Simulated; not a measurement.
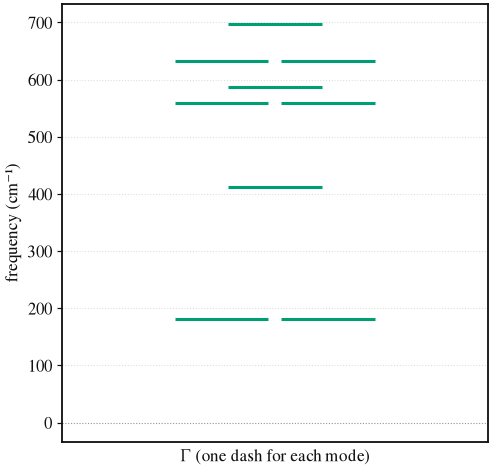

The figure shows the zone-centre optical phonon frequencies (the three acoustic modes are left out) for AlGaN₂, space group P3m1 (No. 156).

The given structure:
```
CELL_PARAMETERS angstrom
3.15588 0.00000 0.00000
-1.57794 2.73307 0.00000
0.00000 0.00000 5.11475
ATOMIC_POSITIONS crystal
Al 0.00000 0.00000 0.99940
Ga 0.66667 0.33333 0.49720
N 0.66667 0.33333 0.11164
N 0.00000 0.00000 0.62816
```

How it was computed, with an electronic-structure code: harmonic phonon frequencies at the zone centre with atoms at rest in the given cell, without the long-range term of polar modes, the three translations left out, imaginary frequencies are negative; plane waves with PAW datasets, Γ-centred k mesh. Level: PBE, no spin polarisation.

| setting | value |
| --- | --- |
| wave cutoff | 420 eV |
| k mesh | 12×12×6 |
| occupations | fixed |
| pressure | 3 GPa |
| phonon method | linear response |

This calculation gives: highest mode 697.7 cm⁻¹ and lowest optical mode 181.4 cm⁻¹.

Now the cell is compressed by 5.3 % in volume, to 10.44 Å³/atom, with shape and atoms relaxed (pressure 15 GPa against 3). How do these quantities change?

The highest mode rises from 697.7 to 748.0 cm⁻¹ (+7.2 %) and the lowest optical mode falls from 181.4 to 177.9 cm⁻¹ (−1.9 %). The shift of the highest mode amounts to a Grüneisen parameter of 1.27.

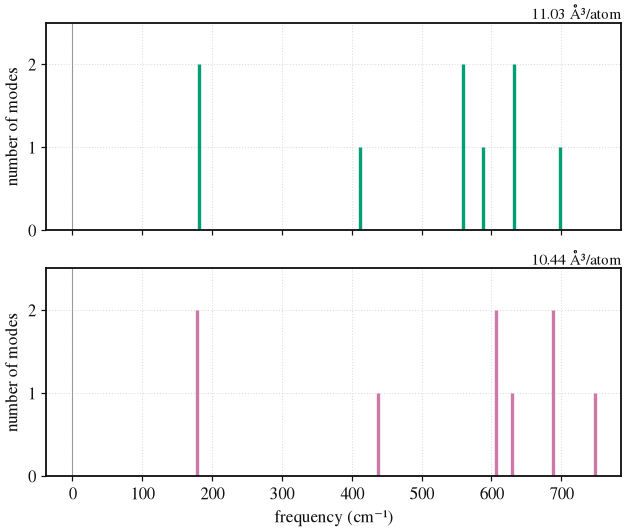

The two results together.

Of two timed runs behind this (PBE phonon), the shorter took 5.2 min of wall time and the longer 5.5 min, on one thread of Intel Xeon Platinum 8259CL (Skylake/Cascade Lake). Launch command: `dft run input.yaml --threads 1 --pin off --max-ram 3072MiB --backend cpu --events-out ev --progress --plain --runs-dir out`. The hosts were shared, and the program was a development build.
